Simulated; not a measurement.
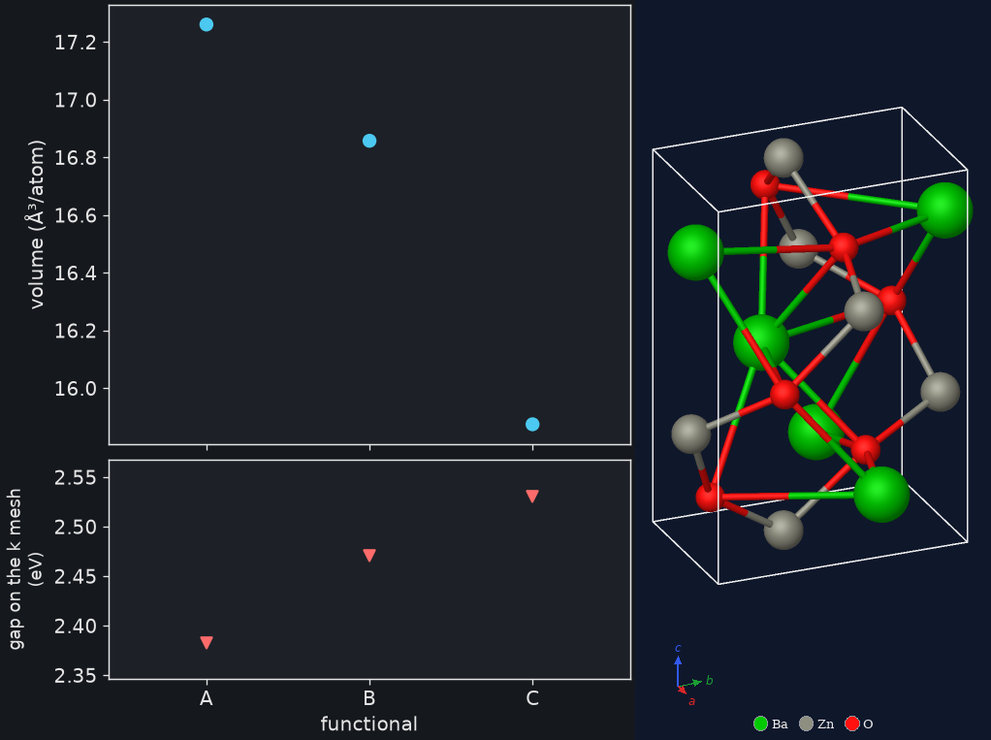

Plotted: volume by functional, with the gap on the k mesh below, for BaZnO₂, space group P3_121 (No. 152). The labels are replaced by letters. In alphabetical order the cases are: LDA; PBE; PBE+D3(BJ). The conventional cell is drawn beside the plot.

The cell holds 12 atoms.

Method: volume and cell lengths of one structure relaxed by several density functionals; plane waves with PAW datasets, Γ-centred k mesh. All runs: no spin polarisation.

occupations Gaussian; smearing width 0.02 eV.

The space group named is that of the starting cell.

### Which letter stands for which functional?

A: PBE (17.3 Å³/atom); B: PBE+D3(BJ) (16.9 Å³/atom); C: LDA (15.9 Å³/atom).

Time and hardware: 3 of the runs behind this (inputs of 12 atoms) took 77 s to 2.1 min of wall time each, on 2 threads (processor not recorded). The program was a development build.
